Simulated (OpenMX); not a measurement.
# A series of single points on AlWB

System: AlWB (Cmcm, 6 atoms in the cell).
Method: Kohn-Sham DFT of a periodic cell, LDA, OpenMX 2013 LDA set, no spin polarisation (OpenMX 3.8.5).

The 7 runs differ only in the geometry, by an even scaling of the cell at fixed fractional positions. The structure derives from a Materials Project entry.

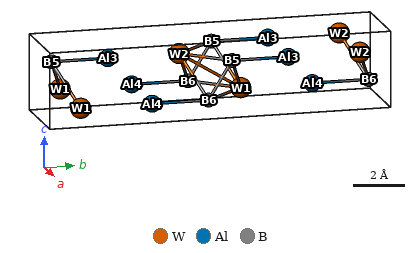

Figure 1. The structure of run 4 (ball-and-stick view of the cell 2 times as large as that of the calculation, set on its symmetry axes, seen slightly off an axis; atoms are numbered from 1 in the order of the input). An atom can appear more than once, as a periodic image.

### Input of run 4
```
System.CurrrentDirectory             ./
System.Name                          AlBW
DATA.PATH                            ./DFT_DATA13
level.of.stdout                      1
level.of.fileout                     1
Species.Number                       3
<Definition.of.Atomic.Species
  W   W7.0-s3p2d2f1          W_CA13
  Al  Al7.0-s2p2d1           Al_CA13
  B   B7.0-s2p2d1            B_CA13
Definition.of.Atomic.Species>

Atoms.Number                         6
Atoms.SpeciesAndCoordinates.Unit     FRAC
<Atoms.SpeciesAndCoordinates
    1  W     0.9095817500    0.0904182500    0.2500000000   6.000  6.000
    2  W     0.0904182500    0.9095817500    0.7500000000   6.000  6.000
    3  Al    0.3001384700    0.6998615300    0.7500000000   1.500  1.500
    4  Al    0.6998615300    0.3001384700    0.2500000000   1.500  1.500
    5  B     0.4654847100    0.5345152900    0.7500000000   1.500  1.500
    6  B     0.5345152900    0.4654847100    0.2500000000   1.500  1.500
Atoms.SpeciesAndCoordinates>

Atoms.UnitVectors.Unit               Ang
<Atoms.UnitVectors
     1.6029803700   -6.9586997800    0.0000000000
     1.6029803700    6.9586997800    0.0000000000
     0.0000000000    0.0000000000    3.1044452500
Atoms.UnitVectors>

scf.XcType                           LDA
scf.SpinPolarization                 off
scf.ElectronicTemperature            580.226
scf.energycutoff                     400.0
scf.maxIter                          100
scf.EigenvalueSolver                 band
scf.Kgrid                            9 9 9
scf.Mixing.Type                      rmm-diisk
scf.Init.Mixing.Weight               0.05
scf.Min.Mixing.Weight                0.001
scf.Max.Mixing.Weight                0.3
scf.Mixing.History                   25
scf.Mixing.StartPulay                8
scf.criterion                        1.0e-8
scf.stress.tensor                    on
MD.Type                              nomd
Band.dispersion                      on
Band.Nkpath                          12
<Band.kpath
    9   0.000000  0.000000  0.000000    0.263266  0.263266  0.000000  G X
    4   0.263266  0.263266  0.000000    0.000000  0.500000  0.000000  X S
    9   0.000000  0.500000  0.000000    0.000000  0.500000  0.500000  S R
    4   0.000000  0.500000  0.500000    0.263266  0.263266  0.500000  R A
    9   0.263266  0.263266  0.500000    0.000000  0.000000  0.500000  A Z
    9   0.000000  0.000000  0.500000    0.000000  0.000000  0.000000  Z G
    4   0.000000  0.000000  0.000000   -0.500000  0.500000  0.000000  G Y
    8  -0.500000  0.500000  0.000000   -0.263266  0.736734  0.000000  Y X1
    9  -0.263266  0.736734  0.000000   -0.263266  0.736734  0.500000  X1 A1
    8  -0.263266  0.736734  0.500000   -0.500000  0.500000  0.500000  A1 T
    9  -0.500000  0.500000  0.500000   -0.500000  0.500000  0.000000  T Y
    4   0.000000  0.000000  0.500000   -0.500000  0.500000  0.500000  Z T
Band.kpath>
```

Command:
```bash
openmx AlBW.dat -nt 1 > AlBW.std
```

Lattice vectors (Å) and fractional positions of run 4:
```
   1.602980   -6.958700    0.000000
   1.602980    6.958700    0.000000
   0.000000    0.000000    3.104445
W   0.909582  0.090418  0.250000
W   0.090418  0.909582  0.750000
Al  0.300138  0.699862  0.750000
Al  0.699862  0.300138  0.250000
B   0.465485  0.534515  0.750000
B   0.534515  0.465485  0.250000
```

Run 6 has the same physical settings and fractional positions; its lattice vectors (Å) are:
```
   1.624075   -7.050272    0.000000
   1.624075    7.050272    0.000000
   0.000000    0.000000    3.145298
```

### Results, with one run withheld

| run | volume per atom (Å³) | free energy per atom, from the lowest run given (meV) |
| --- | --- | --- |
| 1 | 10.850 | 11.21 |
| 2 | 11.081 | 1.41 |
| 3 | 11.312 | 0.00 |
| 4 | 11.543 | 5.96 |
| 5 | 11.774 | 18.58 |
| 6 | 12.005 | ? |
| 7 | 12.236 | 61.66 |

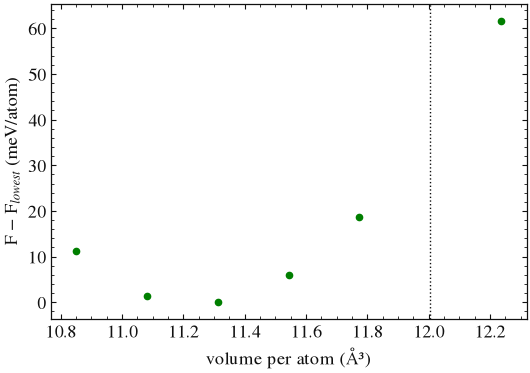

Figure 2. Free energy per atom of the runs given; the dotted line marks run 6.

Estimate the energy of run 6 from the others.

A cubic polynomial in V^(−2/3) (the Birch–Murnaghan form), fitted to the 6 runs given, misses them by at most 0.05 meV per atom. With x = V^(−2/3) − 0.19684 Å⁻², it reads F = 2.6999 − 2528.6 x + 5.1556e+05 x² − 61060 x³ (meV per atom). At run 6 it gives 37.39 meV per atom, and the run itself gives 37.33. The fit has its minimum at 11.240 Å³ per atom, where V d²F/dV² gives 259 GPa. Cell shape and fractional positions are held, so this is the stiffness under even scaling; the relaxed bulk modulus wasn't computed.

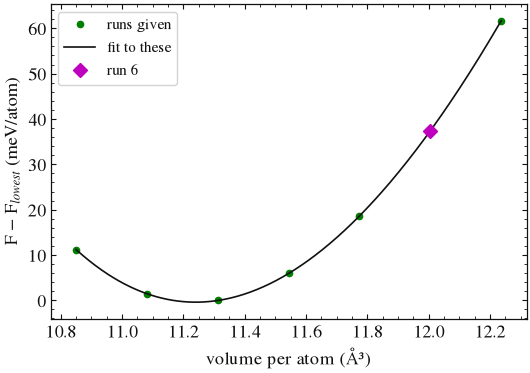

Figure 3. The fit and the withheld run.

### Some lines of the output (run 6)
```
[...]
  Cell_Volume =    486.071493017772 (Bohr^3)
        Total energy (Hartree) at MD = 1
   kloop=0
   kloop=1
   kloop=364
```

Notes: Spin–orbit coupling is left out, which matters for W. With a small basis of atomic orbitals these values can differ much from converged plane-wave results.

Wall times with 6 atoms in the input, where recorded: LDA single point (5 runs), 6.8 to 7.5 min each; LDA band structure, 8.4 min. They ran on one thread of Arm Neoverse V1. This isn't a like-for-like benchmark. The hosts were shared, so the times are rough.
